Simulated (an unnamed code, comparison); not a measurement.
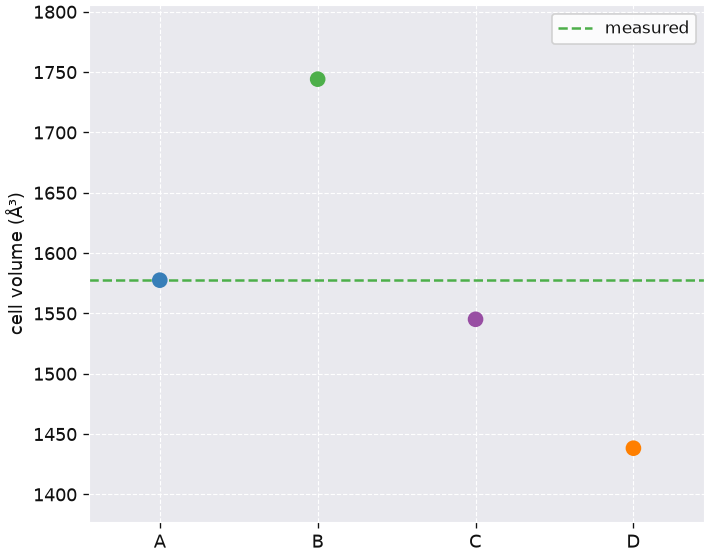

Plotted: volume of the conventional cell by several levels of theory beside the measured value for Cs₂SnI₆ (cubic K2PtCl6 type), space group Fm-3m (No. 225). The labels are replaced by letters. In alphabetical order the cases are: LDA; PBE; PBE+D3(BJ); PBEsol.

Calculation (unnamed code): density functional and related methods for the ideal system with static nuclei, beside a published experiment.

```json
{"setting": "measurement temperature", "value": "300 K"}
```

The measurement: powder XRD, Le Bail fit; undoped, reactive sintering at 300 C in evacuated ampoule.

**Which letter stands for which level of theory?**

A: PBE+D3(BJ) (1577 Å³); B: PBE (1744 Å³); C: PBEsol (1545 Å³); D: LDA (1438 Å³).

Keep in mind: about the measurement: room-temperature value; second undoped sample (RS series) in the same paper gives 1579.45 Å^3; about the measurement and the calculation: same conventional cubic cell volume; measured at 300 K, computed with static nuclei.

Notes kept with the whole set of runs made for this paper; some concern runs or levels that aren't shown here:
- Cells, moduli and phonons were computed without spin-orbit coupling.

Wall time of the runs with 9 atoms in the input, where recorded: PBE single point, 9 s; PBE cell relaxation (2 runs), 49 s to 2.1 min each; PBEsol cell relaxation, 2.5 min; LDA cell relaxation, 2.6 min; PBE+D3(BJ) cell relaxation, 3.2 min. They ran on 4 threads of AMD EPYC (Zen 3). This isn't a like-for-like benchmark. The hosts were shared, and the unnamed code was a development build.
